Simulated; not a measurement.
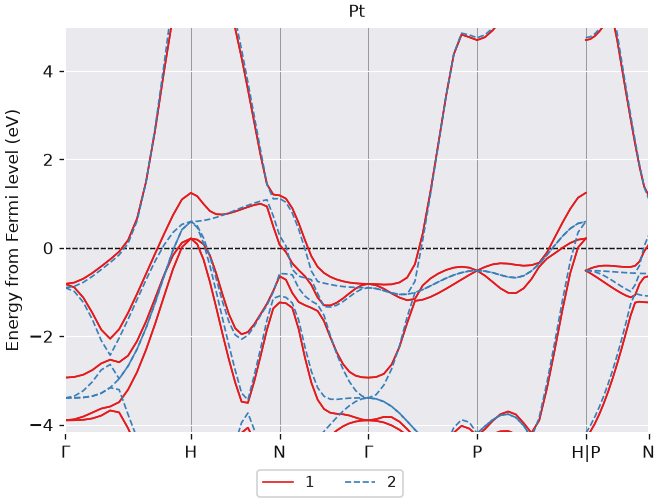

Band structures of bcc Pt, space group Im-3m, 1 atom in the primitive cell (cubic a = 3.168 Å), by two methods on the same cell. Each is counted from its own Fermi level.

Question: Which curve is which? The methods: PBEsol, PBEsol+SOC.

Answer: 1 is PBEsol+SOC; 2 is PBEsol. PBEsol+SOC gives a metal and PBEsol gives a metal. Spin-orbit coupling splits levels that are degenerate without it.

Settings. PBEsol+SOC: built-in PAW, spin-orbit coupling, no magnetisation, 9×9×9 k mesh, 420 eV cutoff, Fermi-Dirac smearing of 0.05 eV. PBEsol: built-in PAW, no spin polarisation, no spin-orbit coupling, 12×12×12 k mesh, 420 eV cutoff, Fermi-Dirac smearing of 0.05 eV.

Bands are joined in order of energy. The cell is at −11 GPa in PBEsol+SOC and −11 GPa in PBEsol. The PAW data sets were made with another functional. This isn't the form of Pt at room conditions, which is fcc.

Wall times: PBEsol band structure, 1 s; PBEsol band structure with spin-orbit coupling, 3.8 s. They ran on 2 threads of Intel Xeon Platinum 8488C (Sapphire Rapids). Each time covers all that its run computed. The hosts were shared, so the times are rough. The program was a development build.
